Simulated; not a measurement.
Geometry relaxation, with input and output: Hf3O7 (part 1 of 4)

System: Hf3O7 (slab, 10 atoms in the cell).
Method: DFT PBEsol, scalar-relativistic, plane waves, PAW, spin-polarised.

The structure derives from an entry of the Crystallography Open Database. The input holds or restrains some coordinates. It belongs to a series of runs on one base structure; here: O put at a top Hf site. Figures and captions count atoms from 1; the log counts them from 0 in places.

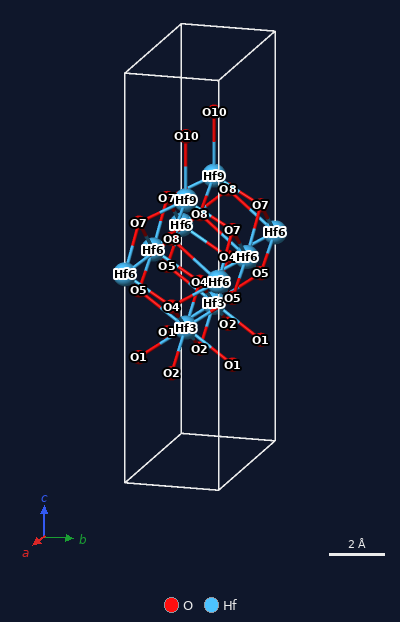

**Figure 1.** The input geometry (ball-and-stick view of the 2 × 1 repeat of the cell, with the vacuum cut short, seen slightly off an axis; atoms are numbered from 1 in the order of the input). An atom can appear more than once, as a periodic image.

### Input
```yaml
crystal:
  lattice:
    - [3.5665804215, 0.0, 0.0]
    - [0.0, 3.5665804215, 0.0]
    - [0.0, 0.0, 25.3048830043]
  atoms:
    - { symbol: O, position: [0.5, 0.0, 0.3359035486] }
    - { symbol: O, position: [0.0, 0.5, 0.3359035486] }
    - { symbol: Hf, position: [0.5, 0.5, 0.3857349034] }
    - { symbol: O, position: [0.0, 0.5, 0.4355662581] }
    - { symbol: O, position: [0.5, 0.0, 0.4355662581] }
    - { symbol: Hf, position: [0.0, 0.0, 0.4783108515] }
    - { symbol: O, position: [0.5, 0.0, 0.5368061229] }
    - { symbol: O, position: [0.0, 0.5, 0.5368061229] }
    - { symbol: Hf, position: [0.5, 0.5, 0.5757992492] }
    - { symbol: O, position: [0.5, 0.5, 0.6714329654], spin: 2.0 }
basis:
  ecutwfc: 420
kpoints:
  mp_grid: { grid: [8, 8, 1] }
hamiltonian:
  xc: pbesol
scf:
  occupations: { method: gaussian, width: 0.05 }
output:
  forces: true
  eigenvalues: true
  populations: true
  write_density: true
  write_potential: true
  elf: true
  volumetric_format: npy
magnetization:
  spin_polarized: true
relax:
  adjacent_minimum: "off"
  f_tol: 0.03
  max_steps: 70
  constraints: [{ sites: [0, 1, 2, 3, 4] }]
efield:
  axis: 3
  dipole_correction: true
  ramp_width: 0.04
```

Run on 2 threads of Arm Neoverse V2, 128 GiB of memory available, shared host.

Launched with:
```bash
dft run input.yaml --threads 2 --pin off --max-ram 5120MiB --backend cpu --events-out ev --progress --plain --runs-dir out
```

### Output
```
Engine: dft, aarch64-unknown-linux-gnu
Pseudopotentials: kind: paw
Pseudopotential: O, paw, valence charge 6, recommended cutoff 420 eV (normal), O.paw
Pseudopotential: Hf, paw, valence charge 26, recommended cutoff 420 eV (normal), Hf.paw
Functional definition: PBEsol
  exchange = pbesol_x
  correlation = pbesol_c
Crystal: 10 atoms, lattice volume = 321.891 Å³
Basis set: ecut = 420 eV, 6257 PW (Γ), exchange–correlation on 48×48×360 points (8 copies of the dense FFT grid, shifted against one another)
Bands: 74, of which v1, the nominal top of the filled ones, is band 60 counted from 1 (59 counted from 0)
Symmetry: 8 space group operations
k-points: 15 of 64
Non-local potential: O, projectors of the file, l = 0: 2, l = 1: 2, l = 2: 1
Non-local potential: Hf, projectors of the file, l = 0: 3, l = 1: 2, l = 2: 2, l = 3: 3
PAW form: soft (Blöchl's): semilocal exchange-correlation on the pseudo side does not see the compensation charge
PAW frozen core: O, regenerated for the run's functional, and the local potential with it (the file was generated under x = pbe(κ = 0.804, μ = 0.2195149727645171), c = pbe(β = 0.06672455060314922))
PAW frozen core: Hf, regenerated for the run's functional, and the local potential with it (the file was generated under x = pbe(κ = 0.804, μ = 0.2195149727645171), c = pbe(β = 0.06672455060314922))
PAW one-centre angular grid: O, 110 points (default); XC on 64 Gauss nodes
PAW one-centre angular grid: Hf, 590 points (default); XC on 64 Gauss nodes
Initial density: superposition of atomic densities (neutral atoms: chi_scale 0, normalization atom)
Starting moments: Σ|m| = 2 μB on 1 of 10 sites
Initial wavefunctions: pseudopotential atomic-orbital guess
Functional: x = pbesol(κ = 0.804, μ = 0.12345679012345678), c = pbesol(β = 0.046)
SCF iter   1: F=—  HF=-50737.741418 eV  |F-HF|=—  |Δ(HF+E_count)|=         —  Δρ=6.16e-2 (↑5.65e-2 ↓6.16e-2)  dr2=1.34e2  dr2_m=4.89e-1  M=2.000 μB ∫|m|=2.047 μB  β_m=1.00  ethr=3.10e-3  p=-0.000 e·Å  D=-2.51e-7 V/Å  ΔV_dip=0.00 eV  dr2_dipole=4.29e1  V_vac-E_F(+/−)=9.04/9.04 eV  ⟨swp⟩=5.9  Hψ=8331  notcnv=0  defer=33
Mixer restart at iter 1: flushing history
efield: sawtooth ramp at fractional position 0.9837 (placed from the atoms, in the widest stretch of the axis that holds none; the zero of the levels goes with the place), width 0.0400; the density the first Hamiltonian is built on has a dipole p = -0.000 e·Å; the dipole correction subtracts the counter field D = -2.51e-7 V/Å, which shifts the + side's vacuum level by +0.00 eV against the − side's; the planar-averaged density in the ramp window peaks in size at 2.1e-6 e/Å³
preconditioner: auto → Resta (q_TF=auto, 2.315 Å⁻¹)  ε∞=2.6  [insulator: Δε(μ)=0.121 eV  Ē_g=17.486 eV  σ=0.050 eV  W_gap=0.91  n_scr=70 (ndim 8)  ℏωp=22.1 eV  f_vac=0.599  D(μ)=0.23/eV (n_scr^D=2)  ε∞_Penn≈2.6  vacuum switching on, ρ_ref=2.2e-2 e/Å³]
spin=Collinear: Resta preconditioning applied to the charge; magnetization (m = ρ↑ − ρ↓) channel mixes plain (no charge-response kernel on spin).
SCF iter   2: F=—  HF=-50838.400668 eV  |F-HF|=—  |Δ(HF+E_count)|=    1.01e2  Δρ=1.38e-1 (↑1.23e-1 ↓1.38e-1)  dr2=3.57e3  dr2_m=3.01e0  M=0.471 μB ∫|m|=0.567 μB  β_m=0.09  ethr=3.10e-3  p=1.593 e·Å  D=8.96e-1 V/Å  ΔV_dip=-22.67 eV  dr2_dipole=2.42e3  V_vac-E_F(+/−)=-3.14/19.52 eV  ⟨swp⟩=16.4  Hψ=12066  notcnv=0  defer=255  recentre
preconditioner: auto → LDOS  [metal: Δε(μ)=0.035 eV  Ē_g=15.890 eV  σ=0.050 eV  W_gap=0.38  n_scr=70 (ndim 8)  ℏωp=21.5 eV  f_vac=0.606  D(μ)=5.50/eV (n_scr^D=14)]
spin=Collinear: LDOS preconditioning applied to the charge; magnetization (m = ρ↑ − ρ↓) channel mixes plain (no charge-response kernel on spin).
density mixer auto → msr1: a metal under ldos (density of states about μ 0.90 of a free-electron gas's, 70 screened modes)
SCF iter   3: F=—  HF=-50732.016550 eV  |F-HF|=—  |Δ(HF+E_count)|=    1.06e2  Δρ=4.50e-2 (↑4.24e-2 ↓4.50e-2)  dr2=5.55e1  dr2_m=2.72e-1  M=1.352 μB ∫|m|=1.531 μB  β_m=0.10  ethr=3.10e-3  p=0.126 e·Å  D=7.10e-2 V/Å  ΔV_dip=-1.80 eV  dr2_dipole=1.21e1  V_vac-E_F(+/−)=7.60/9.39 eV  ⟨swp⟩=6.9  Hψ=7535  notcnv=0  defer=203
SCF iter   4: F=—  HF=-50727.760871 eV  |F-HF|=—  |Δ(HF+E_count)|=    4.26e0  Δρ=3.49e-2 (↑3.02e-2 ↓3.49e-2)  dr2=1.43e1  dr2_m=5.67e-1  M=0.527 μB ∫|m|=1.155 μB  β_m=0.12  ethr=3.10e-3  p=0.388 e·Å  D=2.18e-1 V/Å  ΔV_dip=-5.52 eV  dr2_dipole=9.75e-2  V_vac-E_F(+/−)=4.26/9.76 eV  ⟨swp⟩=4.2  Hψ=3713  notcnv=0  defer=236
SCF iter   5: F=—  HF=-50726.950899 eV  |F-HF|=—  |Δ(HF+E_count)|=   8.10e-1  Δρ=2.63e-2 (↑2.24e-2 ↓2.63e-2)  dr2=1.04e1  dr2_m=3.76e-1  M=0.244 μB ∫|m|=1.050 μB  β_m=0.35  ethr=3.10e-3  p=0.742 e·Å  D=4.17e-1 V/Å  ΔV_dip=-10.55 eV  dr2_dipole=3.03e0  V_vac-E_F(+/−)=-0.38/10.14 eV  ⟨swp⟩=3.3  Hψ=3590  notcnv=0  defer=205
SCF iter   6: F=—  HF=-50754.728597 eV  |F-HF|=—  |Δ(HF+E_count)|=    2.78e1  Δρ=7.76e-2 (↑7.76e-2 ↓7.71e-2)  dr2=1.55e3  dr2_m=6.45e-2  M=0.266 μB ∫|m|=0.778 μB  β_m=0.22  ethr=3.10e-3  p=1.567 e·Å  D=8.81e-1 V/Å  ΔV_dip=-22.29 eV  dr2_dipole=2.29e3  V_vac-E_F(+/−)=-10.38/11.81 eV  ⟨swp⟩=12.6  Hψ=14780  notcnv=0  defer=193  recentre
SCF iter   7: F=—  HF=-50747.192183 eV  |F-HF|=—  |Δ(HF+E_count)|=         —  Δρ=7.32e-2 (↑7.23e-2 ↓7.32e-2)  dr2=1.27e3  dr2_m=9.24e-2  M=0.239 μB ∫|m|=0.820 μB  β_m=1.00  ethr=3.10e-3  p=1.481 e·Å  D=8.32e-1 V/Å  ΔV_dip=-21.06 eV  dr2_dipole=1.87e3  V_vac-E_F(+/−)=-9.21/11.76 eV  ⟨swp⟩=4.6  Hψ=3662  notcnv=0  defer=184  κ⁻¹=6.8e-6(r=5)
SCF iter   8: F=—  HF=-50735.240251 eV  |F-HF|=—  |Δ(HF+E_count)|=    1.20e1  Δρ=5.40e-2 (↑5.30e-2 ↓5.40e-2)  dr2=5.49e2  dr2_m=1.04e-1  M=-0.376 μB ∫|m|=0.922 μB  β_m=0.26  ethr=4.17e-5  p=1.249 e·Å  D=7.02e-1 V/Å  ΔV_dip=-17.76 eV  dr2_dipole=7.73e2  V_vac-E_F(+/−)=-6.42/11.21 eV  ⟨swp⟩=9.1  Hψ=8746  notcnv=0  defer=192
SCF iter   9: F=—  HF=-50726.449440 eV  |F-HF|=—  |Δ(HF+E_count)|=    8.79e0  Δρ=2.18e-2 (↑1.17e-2 ↓2.18e-2)  dr2=3.01e1  dr2_m=4.11e-1  M=0.469 μB ∫|m|=1.413 μB  β_m=0.28  ethr=4.17e-5  p=0.949 e·Å  D=5.34e-1 V/Å  ΔV_dip=-13.50 eV  dr2_dipole=4.15e1  V_vac-E_F(+/−)=-2.87/10.50 eV  ⟨swp⟩=7.3  Hψ=7724  notcnv=0  defer=202
SCF iter  10: F=—  HF=-50726.065757 eV  |F-HF|=—  |Δ(HF+E_count)|=   3.84e-1  Δρ=1.20e-2 (↑1.19e-2 ↓1.20e-2)  dr2=2.75e1  dr2_m=1.19e-2  M=-0.053 μB ∫|m|=1.045 μB  β_m=0.29  ethr=4.17e-5  p=0.876 e·Å  D=4.93e-1 V/Å  ΔV_dip=-12.46 eV  dr2_dipole=3.50e1  V_vac-E_F(+/−)=-1.95/10.37 eV  ⟨swp⟩=5.6  Hψ=5881  notcnv=0  defer=211
SCF iter  11: F=—  HF=-50725.334626 eV  |F-HF|=—  |Δ(HF+E_count)|=   7.31e-1  Δρ=1.49e-2 (↑6.22e-3 ↓1.49e-2)  dr2=2.36e0  dr2_m=1.79e-1  M=0.444 μB ∫|m|=1.362 μB  β_m=0.45  ethr=4.17e-5  p=0.777 e·Å  D=4.37e-1 V/Å  ΔV_dip=-11.05 eV  dr2_dipole=1.76e0  V_vac-E_F(+/−)=-0.92/9.99 eV  ⟨swp⟩=5.2  Hψ=4726  notcnv=0  defer=223
SCF iter  12: F=—  HF=-50725.214813 eV  |F-HF|=—  |Δ(HF+E_count)|=   1.20e-1  Δρ=4.40e-3 (↑4.08e-3 ↓4.40e-3)  dr2=1.90e0  dr2_m=4.58e-3  M=0.339 μB ∫|m|=0.974 μB  β_m=0.79  ethr=4.17e-5  p=0.676 e·Å  D=3.80e-1 V/Å  ΔV_dip=-9.61 eV  dr2_dipole=1.94e0  V_vac-E_F(+/−)=0.23/9.72 eV  ⟨swp⟩=4.8  Hψ=5766  notcnv=0  defer=236
SCF iter  13: F=—  HF=-50725.164110 eV  |F-HF|=—  |Δ(HF+E_count)|=   5.07e-2  Δρ=3.12e-3 (↑1.85e-3 ↓3.12e-3)  dr2=3.54e-1  dr2_m=4.71e-3  M=0.516 μB ∫|m|=1.113 μB  β_m=0.59  ethr=4.17e-5  p=0.655 e·Å  D=3.68e-1 V/Å  ΔV_dip=-9.32 eV  dr2_dipole=3.48e-1  V_vac-E_F(+/−)=0.02/9.28 eV  ⟨swp⟩=4.0  Hψ=4678  notcnv=0  defer=235
SCF iter  14: F=—  HF=-50725.059867 eV  |F-HF|=—  |Δ(HF+E_count)|=   1.04e-1  Δρ=1.83e-3 (↑1.44e-3 ↓1.83e-3)  dr2=2.54e-1  dr2_m=1.17e-3  M=0.525 μB ∫|m|=1.095 μB  β_m=0.80  ethr=4.17e-5  p=0.582 e·Å  D=3.27e-1 V/Å  ΔV_dip=-8.29 eV  dr2_dipole=3.02e-1  V_vac-E_F(+/−)=0.99/9.21 eV  ⟨swp⟩=4.4  Hψ=4761  notcnv=0  defer=243
SCF iter  15: F=—  HF=-50725.056830 eV  |F-HF|=—  |Δ(HF+E_count)|=   3.04e-3  Δρ=1.11e-3 (↑8.76e-4 ↓1.11e-3)  dr2=2.62e-1  dr2_m=3.88e-4  M=0.518 μB ∫|m|=1.086 μB  β_m=0.61  ethr=4.17e-5  p=0.587 e·Å  D=3.30e-1 V/Å  ΔV_dip=-8.36 eV  dr2_dipole=3.45e-1  V_vac-E_F(+/−)=1.00/9.26 eV  ⟨swp⟩=3.2  Hψ=3050  notcnv=0  defer=240
SCF iter  16: F=—  HF=-50725.009724 eV  |F-HF|=—  |Δ(HF+E_count)|=   4.71e-2  Δρ=8.88e-4 (↑8.76e-4 ↓8.88e-4)  dr2=2.63e-1  dr2_m=2.00e-5  M=0.506 μB ∫|m|=1.082 μB  β_m=0.42  ethr=4.17e-5  p=0.548 e·Å  D=3.08e-1 V/Å  ΔV_dip=-7.80 eV  dr2_dipole=3.76e-1  V_vac-E_F(+/−)=1.58/9.29 eV  ⟨swp⟩=2.6  Hψ=3107  notcnv=0  defer=242
SCF iter  17: F=—  HF=-50724.994254 eV  |F-HF|=—  |Δ(HF+E_count)|=   1.55e-2  Δρ=9.39e-4 (↑8.15e-4 ↓9.39e-4)  dr2=2.20e-1  dr2_m=1.49e-4  M=0.518 μB ∫|m|=1.093 μB  β_m=0.12  ethr=4.17e-5  p=0.533 e·Å  D=2.99e-1 V/Å  ΔV_dip=-7.58 eV  dr2_dipole=3.05e-1  V_vac-E_F(+/−)=1.77/9.27 eV  ⟨swp⟩=1.7  Hψ=2372  notcnv=0  defer=242
SCF iter  18: F=—  HF=-50724.951405 eV  |F-HF|=—  |Δ(HF+E_count)|=   4.28e-2  Δρ=8.84e-4 (↑8.45e-4 ↓8.84e-4)  dr2=1.85e-1  dr2_m=1.43e-4  M=0.525 μB ∫|m|=1.097 μB  β_m=0.03  ethr=4.17e-5  p=0.488 e·Å  D=2.74e-1 V/Å  ΔV_dip=-6.94 eV  dr2_dipole=2.48e-1  V_vac-E_F(+/−)=2.40/9.27 eV  ⟨swp⟩=1.6  Hψ=2475  notcnv=0  defer=245
SCF iter  19: F=—  HF=-50724.909888 eV  |F-HF|=—  |Δ(HF+E_count)|=   4.15e-2  Δρ=1.21e-3 (↑1.12e-3 ↓1.21e-3)  dr2=1.44e-1  dr2_m=3.34e-4  M=0.536 μB ∫|m|=1.108 μB  β_m=0.11  ethr=4.17e-5  p=0.440 e·Å  D=2.47e-1 V/Å  ΔV_dip=-6.26 eV  dr2_dipole=1.64e-1  V_vac-E_F(+/−)=2.99/9.20 eV  ⟨swp⟩=2.2  Hψ=2847  notcnv=0  defer=247
SCF iter  20: F=—  HF=-50724.844060 eV  |F-HF|=—  |Δ(HF+E_count)|=   6.58e-2  Δρ=1.34e-3 (↑1.18e-3 ↓1.34e-3)  dr2=1.05e-1  dr2_m=5.60e-4  M=0.536 μB ∫|m|=1.116 μB  β_m=0.66  ethr=4.17e-5  p=0.361 e·Å  D=2.03e-1 V/Å  ΔV_dip=-5.13 eV  dr2_dipole=1.27e-1  V_vac-E_F(+/−)=4.11/9.21 eV  ⟨swp⟩=2.1  Hψ=2756  notcnv=0  defer=247
SCF iter  21: F=—  HF=-50724.737878 eV  |F-HF|=—  |Δ(HF+E_count)|=   1.06e-1  Δρ=1.56e-3 (↑1.27e-3 ↓1.56e-3)  dr2=5.69e-2  dr2_m=3.40e-4  M=0.552 μB ∫|m|=1.164 μB  β_m=0.58  ethr=4.17e-5  p=0.087 e·Å  D=4.91e-2 V/Å  ΔV_dip=-1.24 eV  dr2_dipole=1.24e-2  V_vac-E_F(+/−)=8.02/9.27 eV  ⟨swp⟩=3.5  Hψ=3990  notcnv=0  defer=249
SCF iter  22: F=—  HF=-50724.729032 eV  |F-HF|=—  |Δ(HF+E_count)|=   8.85e-3  Δρ=5.96e-4 (↑5.25e-4 ↓5.96e-4)  dr2=3.73e-3  dr2_m=3.21e-4  M=0.569 μB ∫|m|=1.198 μB  β_m=0.63  ethr=4.17e-5  p=0.055 e·Å  D=3.11e-2 V/Å  ΔV_dip=-0.79 eV  dr2_dipole=4.21e-4  V_vac-E_F(+/−)=8.50/9.30 eV  ⟨swp⟩=3.0  Hψ=3261  notcnv=0  defer=244
SCF iter  23: F=—  HF=-50724.731147 eV  |F-HF|=—  |Δ(HF+E_count)|=   2.12e-3  Δρ=2.58e-4 (↑2.20e-4 ↓2.58e-4)  dr2=2.45e-3  dr2_m=9.40e-5  M=0.566 μB ∫|m|=1.212 μB  β_m=0.68  ethr=3.11e-6  p=0.052 e·Å  D=2.95e-2 V/Å  ΔV_dip=-0.75 eV  dr2_dipole=8.54e-4  V_vac-E_F(+/−)=8.56/9.31 eV  ⟨swp⟩=2.6  Hψ=3680  notcnv=0  defer=244
SCF iter  24: F=—  HF=-50724.731627 eV  |F-HF|=—  |Δ(HF+E_count)|=   4.80e-4  Δρ=2.41e-4 (↑1.89e-4 ↓2.41e-4)  dr2=1.92e-4  dr2_m=1.14e-4  M=0.574 μB ∫|m|=1.230 μB  β_m=0.72  ethr=2.04e-6  p=0.053 e·Å  D=2.96e-2 V/Å  ΔV_dip=-0.75 eV  dr2_dipole=5.89e-5  V_vac-E_F(+/−)=8.55/9.30 eV  ⟨swp⟩=2.1  Hψ=2565  notcnv=0  defer=244
SCF iter  25: F=—  HF=-50724.731745 eV  |F-HF|=—  |Δ(HF+E_count)|=   1.17e-4  Δρ=1.94e-4 (↑1.50e-4 ↓1.94e-4)  dr2=8.20e-4  dr2_m=6.68e-5  M=0.577 μB ∫|m|=1.237 μB  β_m=0.72  ethr=1.60e-7  p=0.054 e·Å  D=3.03e-2 V/Å  ΔV_dip=-0.77 eV  dr2_dipole=3.34e-4  V_vac-E_F(+/−)=8.53/9.30 eV  ⟨swp⟩=2.7  Hψ=3941  notcnv=0  defer=243
SCF iter  26: F=—  HF=-50724.731716 eV  |F-HF|=—  |Δ(HF+E_count)|=   2.85e-5  Δρ=5.69e-5 (↑5.69e-5 ↓4.00e-5)  dr2=5.14e-5  dr2_m=3.81e-6  M=0.574 μB ∫|m|=1.236 μB  β_m=0.68  ethr=1.60e-7  p=0.055 e·Å  D=3.08e-2 V/Å  ΔV_dip=-0.78 eV  dr2_dipole=1.44e-5  V_vac-E_F(+/−)=8.52/9.30 eV  ⟨swp⟩=2.3  Hψ=3155  notcnv=0  defer=244
SCF iter  27: F=—  HF=-50724.731716 eV  |F-HF|=—  |Δ(HF+E_count)|=   4.38e-7  Δρ=2.52e-5 (↑2.01e-5 ↓2.52e-5)  dr2=1.12e-5  dr2_m=1.83e-7  M=0.572 μB ∫|m|=1.236 μB  β_m=0.58  ethr=4.28e-8  p=0.055 e·Å  D=3.09e-2 V/Å  ΔV_dip=-0.78 eV  dr2_dipole=1.76e-6  V_vac-E_F(+/−)=8.52/9.30 eV  ⟨swp⟩=2.5  Hψ=3463  notcnv=0  defer=243
SCF iter  28: F=-50724.731711 eV  HF=-50724.731717 eV  |F-HF|=6.32e-6  |Δ(HF+E_count)|=   4.79e-7  Δρ=1.15e-5 (↑6.79e-6 ↓1.15e-5)  dr2=6.91e-6  dr2_m=9.02e-8  M=0.572 μB ∫|m|=1.237 μB  ethr=9.33e-9  p=0.055 e·Å  D=3.09e-2 V/Å  ΔV_dip=-0.78 eV  dr2_dipole=3.31e-6  V_vac-E_F(+/−)=8.52/9.30 eV  ⟨swp⟩=24.8  Hψ=27185  notcnv=0
SCF 1 converged in 28 iterations: F = -50724.731711 eV  dr2 = 6.91e-6
  greatest PAW one-centre occupation: 0.999 electrons in one spin orbital (limit 2), on the Hf atom at site 2 (counted from 0), in its partial waves of l = 3
relax step   1: F+E_penalty+E_count = -50724.73171065 eV  Δ(F+E_penalty+E_count) = +0.000e0 eV  max|allowed force component| = 5.159e0 eV/Å  Δτ_max = 0.0000 Å  (28 SCF iters, dr2 threshold 2.25e-5 eV, accepted)
Initial density: handed on by an earlier stage of this run
Starting moments: Σ|m| = 2 μB on 1 of 10 sites; this step starts from the density that it was given
Initial wavefunctions: those handed on with the density
```

Timing: the PBEsol relaxation behind this (10 atoms in its input) needed 7.7 min of wall time on 2 threads of Arm Neoverse V2. The machine was shared with other jobs. The program was a development build.
